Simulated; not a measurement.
## Geometry relaxation of Ti4HCSe8Cl3 (part 2 of 5)

Continued. System: Ti4HCSe8Cl3 (slab, 17 atoms in the cell). Method: DFT PBE+D3(BJ), scalar-relativistic, plane waves, PAW, no spin polarisation; cutoff 420 eV, 3×3×1 k-mesh, Gaussian smearing of 0.1 eV. The structure derives from an entry of the Crystallography Open Database. The input holds or restrains some coordinates. It belongs to a series of runs on one base structure; here: 1 CHCl3 a cell, donor, over a hollow Se-Se-Se site.

Geometry of the input (Å; fractional positions):
```
6.9608  0.0000  0.0000
-3.4804  6.0282  0.0000
0.0000  0.0000  23.5344
Se 0.3333  0.1667  0.3399
Se 0.3333  0.6667  0.3399
Se 0.8333  0.1667  0.3399
Se 0.8333  0.6667  0.3399
Ti 0.0000  0.0000  0.4064
Ti -0.0000  0.5000  0.4064
Ti 0.5000  0.0000  0.4064
Ti 0.5000  0.5000  0.4064
Se 0.1667  0.3333  0.4729
Se 0.1667  0.8333  0.4729
Se 0.6667  0.3333  0.4729
Se 0.6667  0.8333  0.4729
Cl 1.0253  0.6047  0.6541
C  0.8135  0.6498  0.6264
Cl 0.8458  0.9020  0.6541
Cl 0.8333  0.6667  0.5511
H  0.6488  0.5102  0.6389
```

## What the program printed, continued
```
SCF iter   1: F=—  HF=-57275.248053 eV  |F-HF|=—  |Δ(HF+E_count)|=         —  Δρ=3.01e-3  dr2=3.36e-2  ethr=1.48e-4  p=0.206 e·Å  D=3.77e-2 V/Å  ΔV_dip=-0.89 eV  dr2_dipole=1.63e-6  V_vac-E_F(+/−)=4.46/5.34 eV  ⟨swp⟩=4.0  Hψ=1099  notcnv=0  defer=44
efield: sawtooth ramp at fractional position 0.9770 (handed on by an earlier solve), width 0.0400; the density the first Hamiltonian is built on has a dipole p = 0.206 e·Å; the dipole correction subtracts the counter field D = 3.77e-2 V/Å, which shifts the + side's vacuum level by -0.89 eV against the − side's; the planar-averaged density in the ramp window peaks in size at 5.2e-6 e/Å³
preconditioner: auto → LDOS  [insulator: Δε(μ)=0.163 eV  Ē_g=7.713 eV  σ=0.100 eV  W_gap=0.58  n_scr=140 (ndim 8)  ℏωp=11.1 eV  f_vac=0.623  D(μ)=4.45/eV (n_scr^D=6)  ε∞_Penn≈3.1  β→1.0]
SCF iter   2: F=—  HF=-57275.244026 eV  |F-HF|=—  |Δ(HF+E_count)|=   4.03e-3  Δρ=7.23e-4  dr2=5.38e-3  ethr=1.66e-5  p=0.200 e·Å  D=3.67e-2 V/Å  ΔV_dip=-0.86 eV  dr2_dipole=2.86e-5  V_vac-E_F(+/−)=4.48/5.34 eV  ⟨swp⟩=2.0  Hψ=868  notcnv=0  defer=45
SCF iter   3: F=—  HF=-57275.242806 eV  |F-HF|=—  |Δ(HF+E_count)|=   1.22e-3  Δρ=3.77e-4  dr2=2.59e-3  ethr=2.66e-6  p=0.214 e·Å  D=3.92e-2 V/Å  ΔV_dip=-0.92 eV  dr2_dipole=3.50e-5  V_vac-E_F(+/−)=4.42/5.34 eV  ⟨swp⟩=3.0  Hψ=793  notcnv=0  defer=45
SCF iter   4: F=—  HF=-57275.242114 eV  |F-HF|=—  |Δ(HF+E_count)|=   6.92e-4  Δρ=1.05e-4  dr2=1.57e-4  ethr=1.28e-6  p=0.207 e·Å  D=3.78e-2 V/Å  ΔV_dip=-0.89 eV  dr2_dipole=5.25e-7  V_vac-E_F(+/−)=4.45/5.34 eV  ⟨swp⟩=3.0  Hψ=738  notcnv=0  defer=45
SCF iter   5: F=—  HF=-57275.242078 eV  |F-HF|=—  |Δ(HF+E_count)|=   3.55e-5  Δρ=2.64e-5  dr2=7.64e-6  ethr=7.78e-8  p=0.207 e·Å  D=3.79e-2 V/Å  ΔV_dip=-0.89 eV  dr2_dipole=2.16e-9  V_vac-E_F(+/−)=4.45/5.34 eV  ⟨swp⟩=3.0  Hψ=763  notcnv=0  defer=45
SCF iter   6: F=—  HF=-57275.242164 eV  |F-HF|=—  |Δ(HF+E_count)|=   8.55e-5  Δρ=7.58e-6  dr2=3.16e-7  ethr=3.78e-9  p=0.207 e·Å  D=3.79e-2 V/Å  ΔV_dip=-0.89 eV  dr2_dipole=1.37e-9  V_vac-E_F(+/−)=4.45/5.34 eV  ⟨swp⟩=3.0  Hψ=840  notcnv=0  defer=45
SCF iter   7: F=-57275.242164 eV  HF=-57275.242164 eV  |F-HF|=8.07e-8  |Δ(HF+E_count)|=   1.54e-7  Δρ=2.67e-6  dr2=5.15e-8  ethr=4.95e-11  p=0.207 e·Å  D=3.79e-2 V/Å  ΔV_dip=-0.89 eV  dr2_dipole=1.04e-10  V_vac-E_F(+/−)=4.45/5.34 eV  ⟨swp⟩=17.8  Hψ=4265  notcnv=0
SCF 30 converged in 7 iterations: F = -57275.242164 eV  dr2 = 5.15e-8
relax step  30: F+E_penalty+E_count = -57275.24216374 eV  Δ(F+E_penalty+E_count) = -5.452e-4 eV  max|allowed force component| = 3.987e-2 eV/Å  Δτ_max = 0.0738 Å  (7 SCF iters, accepted)
```

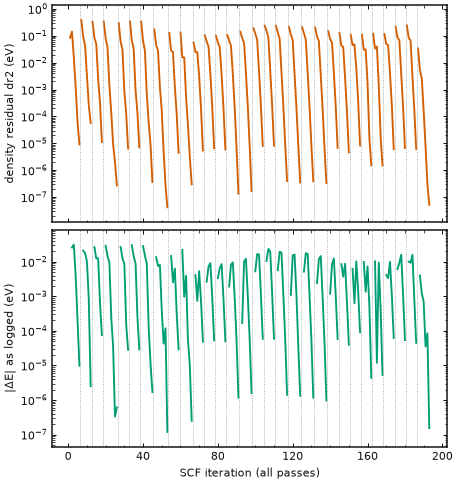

Figure 1. Convergence of the self-consistent field: density residual dr2 and size of the energy change against the SCF iteration. The dotted lines part the SCF passes of the relaxation: geometry steps, rejected trials and re-solves on a re-selected basis. The 30 passes take 6 to 8 iterations each, 193 in all.

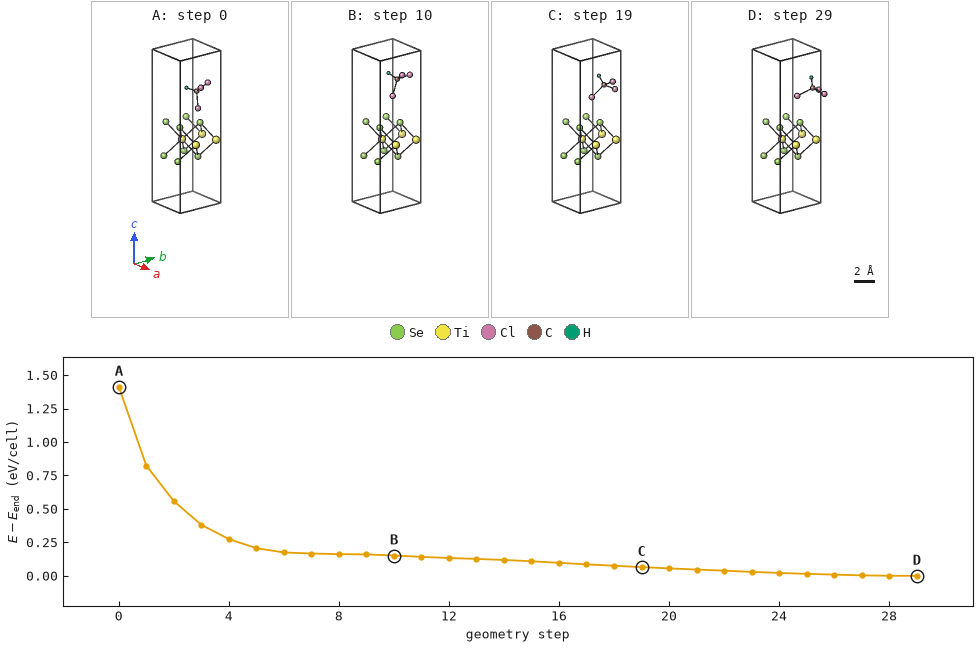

Figure 2. Frames of the restrained relaxation (ball-and-stick view of the cell of the calculation, with the vacuum cut short (origin shifted), seen slightly off an axis) above the curves, on which the letters mark them (the first geometry is step 0 here and step 1 in the log).

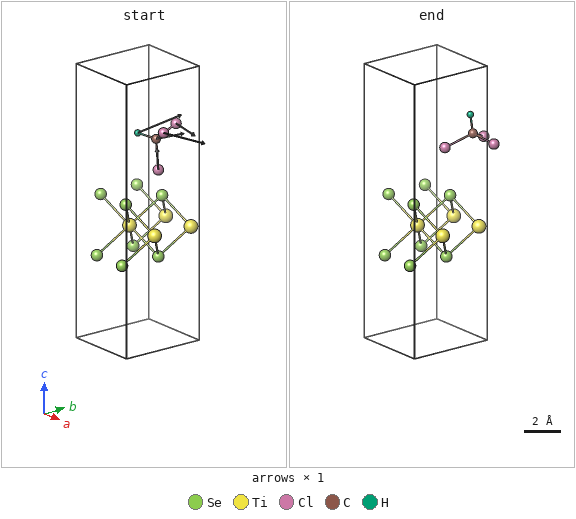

Figure 3. Before (left) and after (right) the restrained relaxation, at one scale (ball-and-stick view of the cell of the calculation, with the vacuum cut short (origin shifted), seen slightly off an axis). The black arrows give the displacements, at true length. The energy falls by 1.413 eV per cell of the calculation in 29 geometry steps. Largest force component: 2.9 eV/Å at the start, 0.04 eV/Å at the end. The atom that moves furthest is H17 (2.75 Å). Largest moves by element: H 2.75 Å, Cl 2.53 Å, C 1.65 Å, Se 0.01 Å. Ti stays in place. The cell doesn't change. Distances before and after: C14–H17 1.109 → 1.090 Å. (Atoms are counted from 1 in the order of the input.)

```
WARN: The output density's exchange-correlation potential varies sharply where the density is thin. Do not read a vacuum level from v_tot or v_xc, or from such a field of the output density. On a cell that repeats whose density bears no net charge and no dipole along the vacuum's axis use v_es (v_loc + v_h of the components); under efield.dipole_correction with no amplitude use v_es + v_field, which holds any external_charges[].barrier, or the levels of the report's work_function block, which leave it out; under a non-zero efield.amplitude the vacuum is tilted and has no level; on a cell that repeats and bears such a dipole with no correction it is tilted too, and efield.dipole_correction with no amplitude gives each side of its ramp a level where efield: is served; in a cell that repeats whose density bears a net charge (total_charge, or a fill off its count) it is curved and has none; of a slab under crystal.periodic whose density bears no net charge use v_es, which has a level on each side, short of where the two are joined; of another it falls or rises all the way out and has none; of a slab beside external_charges read slab_vacuum_level instead, which it has where they leave it neutral. The grid or the basis barely resolves most such structure, and the values can differ between equally converged runs; as a rule a tighter scf.convergence.dr2_threshold does not remove it. Where the density itself ripples (under the LDA too) a higher basis.ecutwfc lessens it. The files hold the spikes' plane waves up to the density's cutoff. Files: v_tot_of_output_density and the like, and their columns of v_z.tsv (output.write_potential); v_xc_of_output_density and the like, and their columns of v_comp_z.tsv (output.write_potential_components). Measured: with its Gaussian average of σ = 0.25 Å subtracted twice, the exchange-correlation potential is over 0.1 eV at 802 of the grid points where the equally averaged density (valence and model cores) is under 1e-3 e/Å³, and 1.37 eV at the most among them, at an averaged density of 5.0e-4 e/Å³. The input density's (outcome.potential() and, of a run that writes arrays, v_tot and v_xc) is over 0.1 eV, so measured, at 868 points of its own thin density, 1.37 eV at the most. See output.write_potential in the manual, Limitations
SCF converged after 7 iterations
Free energy (F): -57275.242164 eV
Harris-Foulkes:  -57275.242164 eV  (|F-HF|=8.07e-8)
Internal energy: -57275.219946 eV  (E = F + TS)
E sigma→0 (E₀):  -57275.231055 eV
Entropy (-TS):   -0.022218 eV (-1.307 meV/atom)
Fermi energy:    -0.314233 eV
Dipole field:    D = 0.037935 V/Å  (p = 0.207026 e·Å, saw-weighted, corrected)
Work function:   Φ+ = 4.4514 eV   Φ− = 5.3441 eV
Levels:          The Fermi level and band energies are counted from a zero that moves with the ramp; work functions are not
--- Per-component energies (eV) ---
  E_band       = -5639.986826
  E_kinetic    = 2621.854845
  E_local      = -193110.987858  (includes V_loc(G=0)·N_el)
  E_nonlocal   = -4626.961200
  E_hartree    = 95048.513611
  E_xc         = -1603.822519
  E_vxc        = -1712.549540  (∫ρ·V_xc dr)
  E_paw        = -21552.217048  (= ΣΔE_a)
  E_vpaw       = 1080.316861  (= ΣTr[D̂ρ^β])
  E_aug_tail   = -0.005421  (compensation charges beyond the density's cutoff)
  E_efield     = 0.003927  (sawtooth field / dipole correction)
  E_vefield    = 11.329448  (∫n·V_field dr)
  E_ewald      = 65952.701893
  E_disp       = -4.300176  (pairwise vdW)
  E_smearing   = -0.022218  (= −TS)
  E_closure    = 0.000000  (closes the sum)
  Σ components = -57275.242164   (vs F -57275.242164, Δ=0.00e0)
--- Forces (eV/Å), atoms counted from 1 ---
  atom   1  Se    -0.01217083     0.01211990     0.00052352
  atom   2  Se     0.00340561    -0.01620545    -0.01801756
  atom   3  Se     0.00984134     0.00573772    -0.00703678
  atom   4  Se    -0.00067218    -0.00372021     0.01459702
  atom   5  Ti    -0.00048550    -0.00033354    -0.00146654
  atom   6  Ti    -0.00640328    -0.00316764    -0.00152884
  atom   7  Ti     0.00118229     0.00581694     0.00068813
  atom   8  Ti     0.00645527    -0.00243187    -0.00127164
  atom   9  Se    -0.00218342    -0.00648044     0.00333892
  atom  10  Se    -0.01057897    -0.00408070     0.00304219
  atom  11  Se     0.00294262     0.00457151     0.00385743
  atom  12  Se     0.00798875     0.00316110     0.00574421
  atom  13  Cl    -0.02746841    -0.01398505     0.00798434
  atom  14  C      0.00745969     0.03627221    -0.03987235
  atom  15  Cl     0.01967727    -0.02186982     0.00851504
  atom  16  Cl     0.00216303     0.00641900    -0.00139554
  atom  17  H     -0.00123235    -0.00192733     0.02228819
  max |Σ_I F_I| component: 1.04e-4 eV/Å
--- Band table (eV; the first three rows and the last of 5) ---
  k-point 0: bands = ["-57.7895", "-57.7823", "-57.7787", "-57.7770", "-47.5036", "-47.5034", "-47.4992", "-47.4988", "-47.4945", "-47.4937", "-47.4933", "-47.4929", "-47.4847", "-47.4845", "-47.4837", "-47.4831", "-47.4818", "-47.4816", "-47.4813", "-47.4808", "-47.4803", "-47.4800", "-47.4784", "-47.4781", "-47.4720", "-47.4719", "-47.4717", "-47.4715", "-47.4692", "-47.4661", "-47.4613", "-47.4610", "-47.4603", "-47.4602", "-47.4595", "-47.4590", "-47.4578", "-47.4576", "-47.4574", "-47.4574", "-47.4484", "-47.4473", "-47.4448", "-47.4443", "-34.1037", "-34.1022", "-34.1006", "-34.0304", "-34.0225", "-34.0224", "-34.0207", "-34.0090", "-34.0059", "-34.0027", "-33.9983", "-33.9980", "-19.1624", "-16.6161", "-16.6017", "-14.0207", "-13.1082", "-12.5876", "-12.5822", "-12.5781", "-12.4366", "-12.4329", "-12.4295", "-11.7776", "-8.1227", "-7.3875", "-7.3747", "-5.4368", "-5.4307", "-5.4277", "-4.9285", "-4.4537", "-4.4480", "-4.4342", "-4.1333", "-4.1158", "-3.3977", "-3.3588", "-3.3262", "-3.0207", "-2.9920", "-2.9752", "-2.8748", "-2.5412", "-2.5384", "-2.5341", "-2.3520", "-2.3517", "-2.2167", "-2.1804", "-2.1595", "-1.6860", "-1.2321", "-1.2310", "-1.2282", "-0.3450", "-0.3357", "-0.3314", "0.2623", "0.2627", "0.3521", "0.3525", "0.5428", "1.2253", "1.2265", "1.2276", "1.6207", "1.6233", "1.6242", "2.0187", "3.1910", "3.2038", "3.2123", "3.3054", "3.3369", "3.3407", "3.3443", "3.3923"]
  k-point 1: bands = ["-57.7880", "-57.7821", "-57.7804", "-57.7770", "-47.5036", "-47.5033", "-47.4991", "-47.4988", "-47.4942", "-47.4936", "-47.4934", "-47.4933", "-47.4847", "-47.4843", "-47.4834", "-47.4829", "-47.4818", "-47.4816", "-47.4813", "-47.4810", "-47.4806", "-47.4802", "-47.4784", "-47.4781", "-47.4720", "-47.4719", "-47.4717", "-47.4715", "-47.4692", "-47.4661", "-47.4613", "-47.4610", "-47.4603", "-47.4602", "-47.4594", "-47.4591", "-47.4578", "-47.4576", "-47.4574", "-47.4574", "-47.4483", "-47.4473", "-47.4449", "-47.4444", "-34.0907", "-34.0866", "-34.0764", "-34.0368", "-34.0340", "-34.0255", "-34.0236", "-34.0167", "-34.0119", "-34.0083", "-34.0037", "-34.0030", "-19.1575", "-16.6326", "-16.6028", "-13.7208", "-13.0113", "-12.9603", "-12.6324", "-12.5887", "-12.5865", "-12.4489", "-12.4473", "-11.7420", "-8.0865", "-7.4378", "-7.3458", "-4.9129", "-4.9032", "-4.5832", "-4.5185", "-4.3402", "-4.3074", "-4.1636", "-4.0988", "-4.0432", "-3.5588", "-3.5063", "-3.3991", "-3.3205", "-3.1414", "-3.0336", "-3.0011", "-2.9139", "-2.8220", "-2.8071", "-2.5257", "-2.5180", "-2.3877", "-2.2957", "-2.1258", "-2.1106", "-1.8164", "-1.7786", "-1.2262", "-1.1990", "-0.7217", "-0.1689", "0.2445", "0.4984", "0.5031", "1.1555", "1.1584", "1.2079", "1.2119", "1.2762", "1.4703", "1.4878", "1.4909", "2.2297", "2.4206", "2.4617", "2.4823", "2.8088", "3.1170", "3.1321", "3.2737", "3.3176"]
  k-point 2: bands = ["-57.7878", "-57.7832", "-57.7787", "-57.7778", "-47.5035", "-47.5033", "-47.4992", "-47.4988", "-47.4942", "-47.4936", "-47.4935", "-47.4933", "-47.4845", "-47.4843", "-47.4836", "-47.4832", "-47.4816", "-47.4814", "-47.4813", "-47.4808", "-47.4805", "-47.4804", "-47.4784", "-47.4781", "-47.4720", "-47.4719", "-47.4717", "-47.4715", "-47.4692", "-47.4661", "-47.4613", "-47.4610", "-47.4603", "-47.4602", "-47.4594", "-47.4591", "-47.4577", "-47.4576", "-47.4575", "-47.4574", "-47.4483", "-47.4474", "-47.4447", "-47.4445", "-34.0891", "-34.0883", "-34.0764", "-34.0364", "-34.0348", "-34.0255", "-34.0230", "-34.0160", "-34.0128", "-34.0071", "-34.0042", "-34.0036", "-19.1575", "-16.6250", "-16.6105", "-13.7209", "-13.0116", "-12.9606", "-12.6326", "-12.5893", "-12.5853", "-12.4482", "-12.4477", "-11.7418", "-8.0872", "-7.4223", "-7.3609", "-4.9099", "-4.9047", "-4.5878", "-4.5187", "-4.3362", "-4.3058", "-4.1657", "-4.0968", "-4.0467", "-3.5683", "-3.4822", "-3.4104", "-3.3291", "-3.1183", "-3.0342", "-3.0041", "-2.9210", "-2.8310", "-2.8034", "-2.5294", "-2.5183", "-2.3882", "-2.2963", "-2.1308", "-2.1076", "-1.8166", "-1.7755", "-1.2240", "-1.1990", "-0.7215", "-0.1677", "0.2448", "0.4947", "0.5051", "1.1553", "1.1589", "1.2045", "1.2137", "1.2762", "1.4715", "1.4881", "1.4902", "2.2444", "2.4206", "2.4635", "2.4742", "2.8226", "3.1191", "3.1292", "3.2549", "3.3322"]
```

Time and hardware: the PBE+D3(BJ) relaxation behind this (17 atoms in its input) took 7.1 min of wall time on 4 threads of Intel Xeon Platinum 8488C (Sapphire Rapids), with a peak memory of 2.7 GiB. Launch command: `dft run input.yaml --threads 4 --pin off --max-ram 12288MiB --backend cpu --events-out ev --progress --plain --runs-dir out`. The host was shared with other jobs. The program was a development build.
